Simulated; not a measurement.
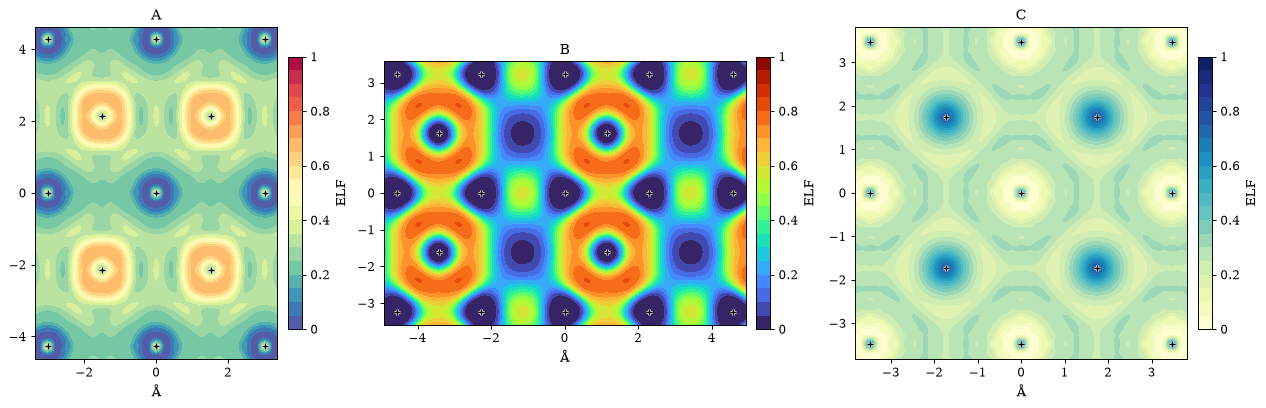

The ELF of 3 systems, each on a plane through atoms (crosses mark nuclei in the plane).

These are results of DFT PBE, scalar-relativistic, plane waves, PAW, not measurements.

System 1: GaIr, the (11̄0) plane of the conventional cell. Space group Pm-3m; changed on purpose from its base cell (volume × 0.97); computed pressure about 7 GPa in this cell; computed without spin polarisation.

System 2: Be₂B, the (110) plane of the conventional cell. Space group Fm-3m; computed without spin polarisation.

```
CELL_PARAMETERS angstrom
4.57034 0.00000 0.00000
0.00000 4.57034 0.00000
0.00000 0.00000 4.57034
ATOMIC_POSITIONS crystal
Be 0.25000 0.25000 0.25000
Be 0.75000 0.75000 0.25000
Be 0.75000 0.25000 0.75000
Be 0.25000 0.75000 0.75000
Be 0.75000 0.25000 0.25000
Be 0.25000 0.75000 0.25000
Be 0.25000 0.25000 0.75000
Be 0.75000 0.75000 0.75000
B 0.00000 0.00000 0.00000
B 0.50000 0.50000 0.00000
B 0.50000 0.00000 0.50000
B 0.00000 0.50000 0.50000
```

System 3: GaNi₃, the (100) plane of the conventional cell. Space group Pm-3m; a structure from a database of computed crystals, not necessarily the ambient phase; changed on purpose from its base cell (volume × 0.91); computed pressure about 21 GPa in this cell; spin-polarised.

```
CELL_PARAMETERS angstrom
3.47386 0.00000 0.00000
0.00000 3.47386 0.00000
0.00000 0.00000 3.47386
ATOMIC_POSITIONS crystal
Ga 0.00000 0.00000 0.00000
Ni 0.50000 0.00000 0.50000
Ni 0.00000 0.50000 0.50000
Ni 0.50000 0.50000 0.00000
```

### Which map belongs to which system?

Panel A is system 1, GaIr: the plane holds Ga and Ir. Ga–Ir (2.62 Å): the ELF is about 0.35 at the midpoint. Panel B is system 2, Be₂B: the plane holds Be and B. Be–B (1.98 Å): the ELF peaks at about 0.80 in the valence shell of B, 0.9 Å from its nucleus, and is about 0.80 at the midpoint. Panel C is system 3, GaNi₃: the plane holds Ga and Ni. Ga–Ni (2.46 Å): the ELF is about 0.30 at the midpoint (no localised pair shows between them).

Wall time of the runs: PBE cell relaxation (3 atoms), 7.2 s on one thread of Intel Xeon Platinum 8488C (Sapphire Rapids); PBE single point (2 runs, 2 to 4 atoms), 7.4 to 52 s each on one thread of Arm Neoverse N1. Launch command: `dft run input.yaml --threads 1 --pin off --max-ram 2560MiB --backend cpu --events-out ev --progress --plain --runs-dir out`. Each time covers all that its run computed. The hosts were shared with other jobs. The program was a development build.
